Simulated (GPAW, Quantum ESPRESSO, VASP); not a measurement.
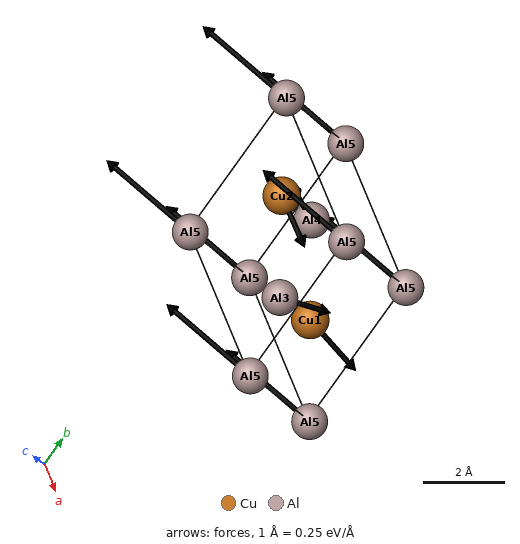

Al3Cu2 (5 atoms) with its atoms moved off their places at random, by some hundredths of an ångström. The arrows are the forces from Quantum ESPRESSO (SSSP 1.3 efficiency). The parent cell is a structure listed in the Materials Project. It needn't be the stable form of this composition.

```
Cu Al
1.0
     4.09195    0.00000    0.00000
    -2.04598    3.54373    0.00000
     0.00000    0.00000    4.99278
Cu Al
2 3
Direct
  0.66979 0.33182 0.16768
  0.32861 0.66354 0.84105
  0.65997 0.32290 0.65487
  0.34223 0.66332 0.35039
  0.01813 0.00495 0.99980
```

The same cell was run in three programs or potential sets. Alike in all runs: functional PBE; k mesh 8 × 8 × 6 on the run's cell of 5 atoms; occupations fermi-dirac, width 0.05 eV; no spin polarisation; no spin-orbit coupling. The table gives the size of the force on four of the five atoms, with the net force on the cell removed.

| program | force on Cu1 (eV/Å) | force on Cu2 (eV/Å) | force on Al3 (eV/Å) | force on Al5 (eV/Å) |
| --- | --- | --- | --- | --- |
| Quantum ESPRESSO (SSSP 1.3 efficiency) | 0.316 | 0.258 | 0.233 | 0.603 |
| VASP (PBE potentials, release 64 Cu, Al) | 0.314 | 0.257 | 0.234 | 0.599 |
| GPAW (PAW data 1.2.1) | ? | ? | ? | ? |

Estimate the row of GPAW (PAW data 1.2.1).

0.312 eV/Å on Cu1, 0.263 eV/Å on Cu2, 0.240 eV/Å on Al3 and 0.608 eV/Å on Al5. The medians of the other rows are 0.315, 0.257, 0.234, 0.601 eV/Å.

How well do the programs agree?

The force on Al5, the largest, spans 0.599 to 0.608 eV/Å. Against the median force vectors, the rows deviate by 0.003 eV/Å rms as a rule, and GPAW (PAW data 1.2.1) most, by 0.011 eV/Å. With one functional throughout, the spread comes from potentials, basis sets and numerical settings. Deviations count direction as well as size.

Wall times with 5 atoms in the input: PBE single point in Quantum ESPRESSO, 5.1 min on one thread of Arm Neoverse V2. Time covers all that its run computed. The hosts were shared, so the times are rough. Quantum ESPRESSO was version 7.5.
